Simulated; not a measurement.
**A point defect in LiNbO3: densities and their changes**

Supercell: a = 7.69 Å, b = 7.69 Å, c = 7.69 Å, α = 85.35°, β = 85.35°, γ = 85.35°.

All numbers below come from an electronic-structure code, DFT PBE, scalar-relativistic, plane waves, PAW.

Core electrons are frozen (PAW), so the maps are meaningful between the atoms, not at the nuclei.

### 1. The defect

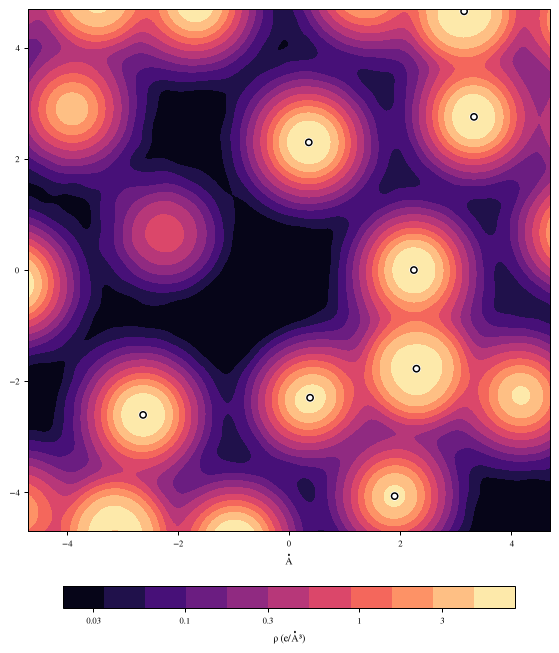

A point defect in LiNbO3, in a 40-site supercell (relaxed): valence pseudo-density, on a plane through the defect site (centre) and two of its neighbours; periodic copies of the defect may show near the edges. Circles mark nuclei.

Host space group R-3; k mesh 3×3×3, Gaussian smearing of 0.05 eV; spin-polarised. The whole host distorts in the relaxation (its database cell isn't a minimum at this level), so more than the defect changes. Periodic copies of the defect are only 7.7 Å apart, so its states may overlap. The defect started at one place with small seeded moments; other sites and spin states weren't tried.

> Which defect is it: interstitial H, a niobium vacancy or a lithium vacancy?

A niobium vacancy: the site holds no atom, and the density that its bonds or shells gave is missing. Counted by group (filled d shells left out), the cell holds 5 valence electrons fewer than the perfect one.

### 2. Spin

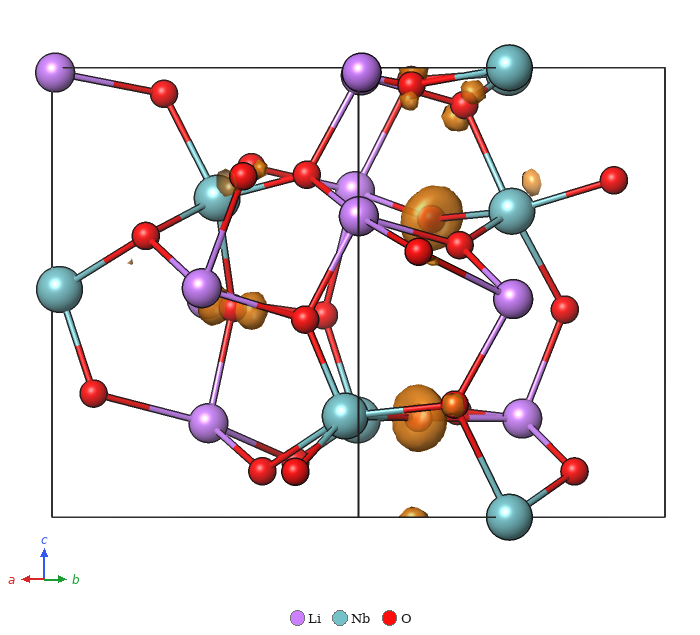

A niobium vacancy in LiNbO3 (40-site supercell, relaxed). Spin density (up less down): orange surfaces at +0.6, none at −0.6 e/Å³, in the supercell (defect at the centre) seen along [110].

> How large is the moment, and where does it sit?

The supercell carries 5.0 μB.
- The unpaired spin is partly localised: about 40 % of it stands above the even share that like atoms far from the site hold, and about 60 % lies on the seven atoms within 2.6 Å of the site, out of 39. The largest shares are on two O atoms 2.4 Å from the site (45 % together), one O atom 2.3 Å from the site (15 %), two O atoms 3.7 Å from the site (15 % together) and two O atoms 4.3 Å from the site (15 % together).
- Shares are sums over atomic cells sized by the Bader volumes.
- Semilocal functionals spread out holes in oxides and halides, where they can trap themselves on one or two anions.

### 3. Changing the charge

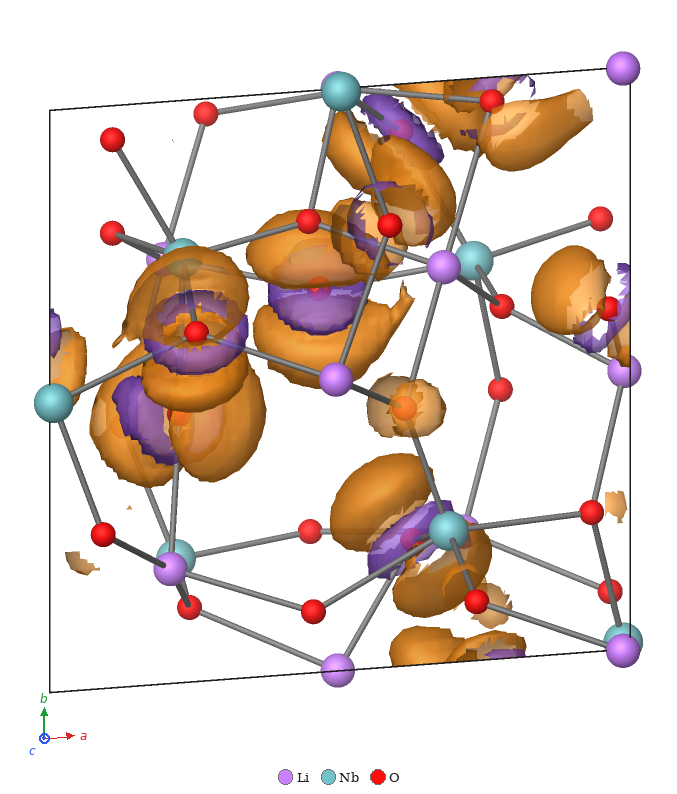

A niobium vacancy in LiNbO3 (40-site supercell, charge −2 at the neutral defect's positions). Change of density from the neutral defect, for each electron added, positive where density is gained: orange surfaces at +0.008 and purple ones at −0.008 1/Å³, in the supercell (defect at the centre) seen along the c axis (the regions close to the nuclei are left out). Cores are masked to 0.8 Å (Li), 1.0 Å (Nb) and 0.6 Å (O).

Host space group R-3; k mesh 3×3×3, Gaussian smearing of 0.05 eV; spin-polarised; the charge is compensated by a uniform background, with no correction for the cell's size. The whole host distorts in the relaxation (its database cell isn't a minimum at this level), so more than the defect changes. Periodic copies of the defect are only 7.7 Å apart, so its states may overlap. The defect started at one place with small seeded moments; other sites and spin states weren't tried.

> Where does the charge come from or go?

The map is the change of the whole density, so it holds the host's screening as well as the carrier: about 10 % of it stands above the even share that like atoms far from the site hold, and about 35 % lies on the seven atoms within 2.6 Å of the site, out of 39. The largest shares are on three O atoms 2.4 Å from the site (25 % together) and two O atoms 3.7 Å from the site (15 % together).
Shares are sums over atomic cells sized by the Bader volumes.
The moment goes from 5.0 to 3.0 μB.

Run times: 4.4 min (neutral defect), 6.9 s (perfect supercell) and 5.4 min (charged defect), on 4 threads of Intel(R) Xeon(R) Platinum 8259CL CPU @ 2.50GHz (Skylake/Cascade Lake) (shared host).
